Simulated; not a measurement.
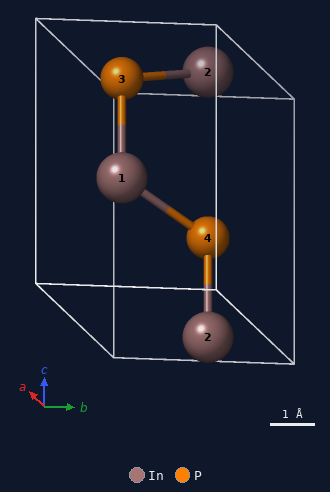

*The input geometry (ball-and-stick view of the cell of the calculation, seen at an oblique angle; atoms are numbered from 1 in the order of the input).*

Near neighbours in the crystal (not all of them lie inside the picture): In has 4 P at 2.55 to 2.56 Å; P has 4 In at 2.55 to 2.56 Å.

## Geometry relaxation, with input and output: InP (part 1 of 2)

- system: InP (P6₃mc, 4 atoms in the cell)
- method: DFT PBE, scalar-relativistic, plane waves, PAW, no spin polarisation

The structure derives from a Materials Project entry. It belongs to a series of runs on one base structure; here: structure listed in a database for this formula (P6_3mc, No. 186). Figures and captions count atoms from 1; the log counts them from 0 in places.

The program's output:
```
Engine: dft, x86_64-unknown-linux-gnu
Pseudopotentials: kind: paw
Pseudopotential: In, paw, valence charge 13, recommended cutoff 420 eV (normal), In.paw
Pseudopotential: P, paw, valence charge 5, recommended cutoff 420 eV (normal), P.paw
Functional definition: PBE
  parameter kappa = 0.804
  parameter beta = 0.06672455060314922
  exchange = pbe_x(kappa = kappa, mu = beta*pi^2/3)
  correlation = pbe_c(beta = beta)
Crystal: 4 atoms, lattice volume = 102.912 Å³
Basis set: ecut = 420 eV, 1985 PW (Γ), exchange–correlation on 60×60×96 points (8 copies of the dense FFT grid, shifted against one another)
Bands: 22, of which v1, the nominal top of the filled ones, is band 18 counted from 1 (17 counted from 0)
Symmetry: 12 space group operations
Space group: P63mc (ITA 186), of the structure as read, at distance tolerance 4.7e-5 Å
k-points: 21 of 144 (time reversal used)
Non-local potential: In, projectors of the file, l = 0: 2, l = 1: 2, l = 2: 2, l = 3: 2
Non-local potential: P, projectors of the file, l = 0: 2, l = 1: 2, l = 2: 2
PAW form: soft (Blöchl's): semilocal exchange-correlation on the pseudo side does not see the compensation charge
PAW one-centre angular grid: In, 590 points (default); XC on 64 Gauss nodes
PAW one-centre angular grid: P, 110 points (default); XC on 64 Gauss nodes
Initial density: superposition of atomic densities (neutral atoms: chi_scale 0, normalization atom), corrected by the library's trained network
Initial wavefunctions: pseudopotential atomic-orbital guess
Functional: x = pbe(κ = 0.804, μ = 0.2195149727645171), c = pbe(β = 0.06672455060314922)
SCF iter   1: F=—  HF=-12707.973555 eV  |F-HF|=—  |Δ(HF+E_count)|=         —  Δρ=1.75e-3  dr2=6.49e-3  ethr=1.77e-3  ⟨swp⟩=7.4  Hψ=2530  notcnv=0
preconditioner: auto → Resta (q_TF=auto, 2.290 Å⁻¹)  ε∞=3.8  [insulator: Δε(μ)=0.642 eV  Ē_g=13.233 eV  σ=0.020 eV  W_gap=1.00  n_scr=22 (ndim 8)  ℏωp=22.0 eV  f_vac=0.034  D(μ)=0.00/eV (n_scr^D=0)  ε∞_Penn≈3.8]
SCF iter   2: F=—  HF=-12707.967327 eV  |F-HF|=—  |Δ(HF+E_count)|=   6.23e-3  Δρ=8.74e-4  dr2=9.70e-4  ethr=1.80e-5  ⟨swp⟩=2.5  Hψ=1109  notcnv=0
SCF iter   3: F=—  HF=-12707.967178 eV  |F-HF|=—  |Δ(HF+E_count)|=   1.49e-4  Δρ=2.79e-4  dr2=1.53e-4  ethr=2.70e-6  ⟨swp⟩=3.0  Hψ=863  notcnv=0
SCF iter   4: F=—  HF=-12707.967228 eV  |F-HF|=—  |Δ(HF+E_count)|=   5.03e-5  Δρ=1.27e-4  dr2=2.16e-5  ethr=4.24e-7  ⟨swp⟩=2.0  Hψ=591  notcnv=0
SCF iter   5: F=—  HF=-12707.967247 eV  |F-HF|=—  |Δ(HF+E_count)|=   1.88e-5  Δρ=2.47e-5  dr2=6.88e-7  ethr=6.00e-8  ⟨swp⟩=3.0  Hψ=958  notcnv=0
SCF iter   6: F=-12707.967248 eV  HF=-12707.967248 eV  |F-HF|=7.33e-8  |Δ(HF+E_count)|=   9.11e-7  Δρ=3.82e-6  dr2=2.14e-8  ethr=2.78e-10  ⟨swp⟩=12.1  Hψ=3720  notcnv=0
SCF 1 converged in 6 iterations: F = -12707.967248 eV  dr2 = 2.14e-8
  greatest PAW one-centre occupation: 0.981 electrons in one spin orbital (limit 2), on the In atom at site 1 (counted from 0), in its partial waves of l = 2
relax step   1: F+E_penalty+E_count = -12707.96724762 eV  Δ(F+E_penalty+E_count) = +0.000e0 eV  max|allowed force component| = 2.304e-3 eV/Å  Δτ_max = 0.0000 Å  P = +1.745 GPa  Ω = 102.912 Å³  (6 SCF iters, dr2 threshold 1.00e-7 eV, accepted)
Crystal: 4 atoms, lattice volume = 106.384 Å³
Basis set: ecut = 420 eV, 2069 PW (Γ), exchange–correlation on 60×60×96 points (8 copies of the dense FFT grid, shifted against one another)
Initial density: handed on by an earlier stage of this run
Initial wavefunctions: those handed on with the density
iter 1 solved again at ethr=1.17e-5 eV; its pass at ethr=3.10e-3 eV (dr2=4.22e-3 eV) is discarded
SCF iter   1: F=—  HF=-12707.981960 eV  |F-HF|=—  |Δ(HF+E_count)|=         —  Δρ=1.42e-3  dr2=4.13e-3  ethr=1.17e-5  ⟨swp⟩=2.0  Hψ=3020  notcnv=0
preconditioner: auto → Resta (q_TF=auto, 2.278 Å⁻¹)  ε∞=3.7  [insulator: Δε(μ)=0.461 eV  Ē_g=13.108 eV  σ=0.020 eV  W_gap=1.00  n_scr=22 (ndim 8)  ℏωp=21.6 eV  f_vac=0.038  D(μ)=0.00/eV (n_scr^D=0)  ε∞_Penn≈3.7]
SCF iter   2: F=—  HF=-12707.981007 eV  |F-HF|=—  |Δ(HF+E_count)|=   9.53e-4  Δρ=6.57e-4  dr2=7.71e-4  ethr=1.15e-5  ⟨swp⟩=2.0  Hψ=571  notcnv=0
SCF iter   3: F=—  HF=-12707.981004 eV  |F-HF|=—  |Δ(HF+E_count)|=   2.59e-6  Δρ=2.07e-4  dr2=7.36e-5  ethr=2.14e-6  ⟨swp⟩=2.0  Hψ=614  notcnv=0
SCF iter   4: F=—  HF=-12707.981060 eV  |F-HF|=—  |Δ(HF+E_count)|=   5.50e-5  Δρ=4.92e-5  dr2=4.38e-6  ethr=2.04e-7  ⟨swp⟩=2.0  Hψ=613  notcnv=0
SCF iter   5: F=—  HF=-12707.981066 eV  |F-HF|=—  |Δ(HF+E_count)|=   6.10e-6  Δρ=1.99e-5  dr2=4.06e-7  ethr=1.22e-8  ⟨swp⟩=2.0  Hψ=838  notcnv=0
SCF iter   6: F=-12707.981067 eV  HF=-12707.981067 eV  |F-HF|=3.07e-8  |Δ(HF+E_count)|=   1.17e-6  Δρ=2.59e-6  dr2=1.08e-8  ethr=1.11e-9  ⟨swp⟩=12.5  Hψ=3672  notcnv=0
SCF 2 converged in 6 iterations: F = -12707.981067 eV  dr2 = 1.08e-8
relax step   2: F+E_penalty+E_count = -12707.98106682 eV  Δ(F+E_penalty+E_count) = -1.382e-2 eV  max|allowed force component| = 1.204e-3 eV/Å  Δτ_max = 0.0006 Å  P = -0.333 GPa  Ω = 106.384 Å³  energy of the carried Pulay correction = -7.939e-4 eV  (6 SCF iters, dr2 threshold 4.00e-7 eV, accepted)
Crystal: 4 atoms, lattice volume = 105.812 Å³
Basis set: ecut = 420 eV, 2057 PW (Γ), exchange–correlation on 60×60×96 points (8 copies of the dense FFT grid, shifted against one another)
iter 1 solved again at ethr=2.91e-7 eV; its pass at ethr=3.10e-3 eV (dr2=1.05e-4 eV) is discarded
SCF iter   1: F=—  HF=-12707.981853 eV  |F-HF|=—  |Δ(HF+E_count)|=         —  Δρ=2.29e-4  dr2=1.06e-4  ethr=2.91e-7  ⟨swp⟩=3.0  Hψ=2884  notcnv=0
preconditioner: auto → Resta (q_TF=auto, 2.280 Å⁻¹)  ε∞=3.7  [insulator: Δε(μ)=0.504 eV  Ē_g=13.118 eV  σ=0.020 eV  W_gap=1.00  n_scr=22 (ndim 8)  ℏωp=21.7 eV  f_vac=0.034  D(μ)=0.00/eV (n_scr^D=0)  ε∞_Penn≈3.7]
SCF iter   2: F=—  HF=-12707.981823 eV  |F-HF|=—  |Δ(HF+E_count)|=   2.99e-5  Δρ=1.07e-4  dr2=1.96e-5  ethr=2.91e-7  ⟨swp⟩=2.0  Hψ=564  notcnv=0
SCF iter   3: F=—  HF=-12707.981822 eV  |F-HF|=—  |Δ(HF+E_count)|=   6.96e-7  Δρ=3.33e-5  dr2=1.84e-6  ethr=5.45e-8  ⟨swp⟩=2.0  Hψ=606  notcnv=0
SCF iter   4: F=-12707.981824 eV  HF=-12707.981824 eV  |F-HF|=1.18e-7  |Δ(HF+E_count)|=   1.29e-6  Δρ=9.34e-6  dr2=1.50e-7  ethr=8.23e-10  ⟨swp⟩=12.2  Hψ=3898  notcnv=0
SCF 3 converged in 4 iterations: F = -12707.981824 eV  dr2 = 1.50e-7
  greatest PAW one-centre occupation: 0.981 electrons in one spin orbital (limit 2), on the In atom at site 0 (counted from 0), in its partial waves of l = 2
relax step   3: F+E_penalty+E_count = -12707.98182371 eV  Δ(F+E_penalty+E_count) = -7.569e-4 eV  max|allowed force component| = 6.503e-4 eV/Å  Δτ_max = 0.0002 Å  P = -0.016 GPa  Ω = 105.812 Å³  energy of the carried Pulay correction = -6.650e-4 eV  (4 SCF iters, dr2 threshold 2.96e-7 eV, accepted)
Initial wavefunctions: pseudopotential atomic-orbital guess (no wavefunctions were taken with the density)
iter 1 solved again at ethr=7.81e-7 eV; its pass at ethr=3.10e-3 eV (dr2=2.81e-4 eV) is discarded
SCF iter   1: F=—  HF=-12707.982507 eV  |F-HF|=—  |Δ(HF+E_count)|=         —  Δρ=4.23e-5  dr2=4.11e-7  ethr=7.81e-7  ⟨swp⟩=3.3  Hψ=3781  notcnv=0
eigensolver tolerance schedule: the retry pair's looser diagonalisation over-reported the residual by 683.11 of it (diagonalisation noise at 0.21 of the residual, at the tolerance the schedule requests for it); recorded, not acted on — ethr = c·dr2/N_el stays at c = 1.0e-1
preconditioner: auto → Resta (q_TF=auto, 2.280 Å⁻¹)  ε∞=3.7  [insulator: Δε(μ)=0.503 eV  Ē_g=13.120 eV  σ=0.020 eV  W_gap=1.00  n_scr=22 (ndim 8)  ℏωp=21.7 eV  f_vac=0.034  D(μ)=0.00/eV (n_scr^D=0)  ε∞_Penn≈3.7]
SCF iter   2: F=—  HF=-12707.982503 eV  |F-HF|=—  |Δ(HF+E_count)|=   3.81e-6  Δρ=2.04e-5  dr2=1.47e-7  ethr=1.14e-9  ⟨swp⟩=3.0  Hψ=1026  notcnv=0
SCF iter   3: F=—  HF=-12707.982504 eV  |F-HF|=—  |Δ(HF+E_count)|=   9.38e-7  Δρ=4.96e-6  dr2=2.03e-8  ethr=4.10e-10  ⟨swp⟩=2.1  Hψ=638  notcnv=0
SCF iter   4: F=—  HF=-12707.982504 eV  |F-HF|=—  |Δ(HF+E_count)|=   4.84e-8  Δρ=1.30e-6  dr2=2.36e-9  ethr=5.63e-11  ⟨swp⟩=2.0  Hψ=637  notcnv=0
SCF iter   5: F=—  HF=-12707.982504 eV  |F-HF|=—  |Δ(HF+E_count)|=   7.40e-9  Δρ=3.35e-7  dr2=2.28e-10  ethr=6.55e-12  ⟨swp⟩=2.2  Hψ=634  notcnv=0
SCF iter   6: F=-12707.982504 eV  HF=-12707.982504 eV  |F-HF|=3.64e-12  |Δ(HF+E_count)|=  4.26e-10  Δρ=7.58e-8  dr2=4.20e-12  ethr=1.00e-12  ⟨swp⟩=8.3  Hψ=2699  notcnv=0
SCF 4 converged in 6 iterations: F = -12707.982504 eV  dr2 = 4.20e-12
relax step   4: F+E_penalty+E_count = -12707.98250380 eV  Δ(F+E_penalty+E_count) = -6.801e-4 eV  max|allowed force component| = 6.452e-4 eV/Å  Δτ_max = 0.0000 Å  P = -0.016 GPa  Ω = 105.812 Å³  stress off target by 1.84e-2 GPa  SCF on the basis re-selected at this cell (its energy is not comparable with the rows above)  (6 SCF iters)
```

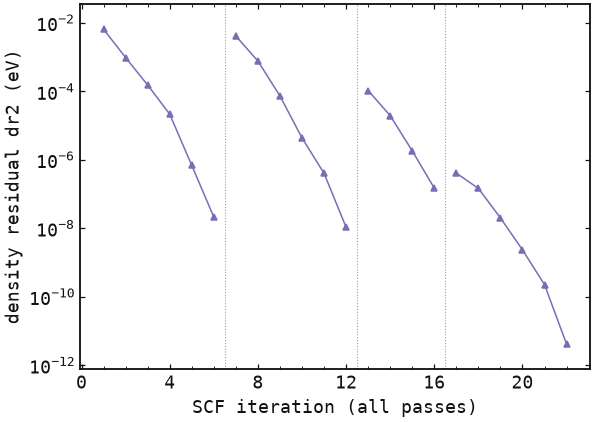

*Convergence of the self-consistent field: density residual dr2 against the SCF iteration. The dotted lines part the SCF passes of the relaxation: geometry steps, rejected trials and re-solves on a re-selected basis.*

The passes take 6, 6, 4 and 6 iterations.

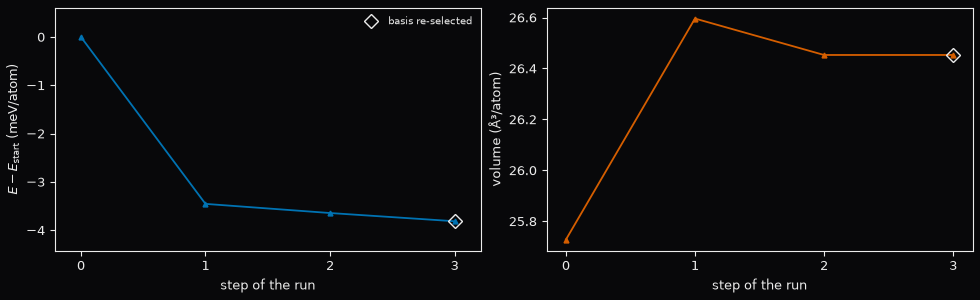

*Progress of the relaxation, step by step (the first geometry is step 0 here and step 1 in the log).*

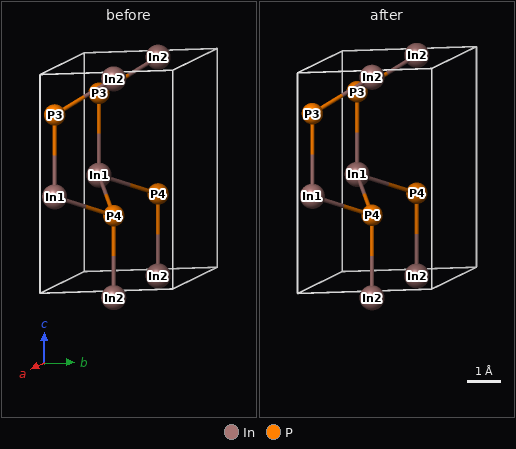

*Before (left) and after (right) the relaxation, at one scale (ball-and-stick view of the cell of the calculation, repeated 2 × 1 × 1, seen slightly off an axis).*

No atom moves by more than 0.005 Å relative to the cell. Cell: a = b 4.168 → 4.208 Å (+1.0 %), c 6.840 → 6.899 Å (+0.9 %). Volume +2.8 %. Distances before and after: In1–P3 2.562 → 2.586 Å, In1–P4 2.555 → 2.578 Å. The space group stays P6_3mc (No. 186). The energy falls by 3.6 meV per atom in 2 geometry steps. The largest force component goes from 0.0023 to 0.00064 eV/Å. Pressure: 1.75 GPa at the start and −0.02 GPa at the end. A last SCF at the same geometry on a re-selected plane-wave basis shifts the energy by −0.2 meV per atom. (Atoms are counted from 1 in the order of the input.)

Time and hardware: the PBE cell relaxation behind this (4 atoms in its input) needed 10 s of wall time on one thread of Intel Xeon 6975P-C (Granite Rapids), with a peak memory of 0.39 GiB. Command: `dft run input.yaml --threads 1 --pin off --max-ram 2560MiB --backend cpu --events-out ev --progress --plain --runs-dir out`. The host was shared, so the time is rough. The program was a development build.
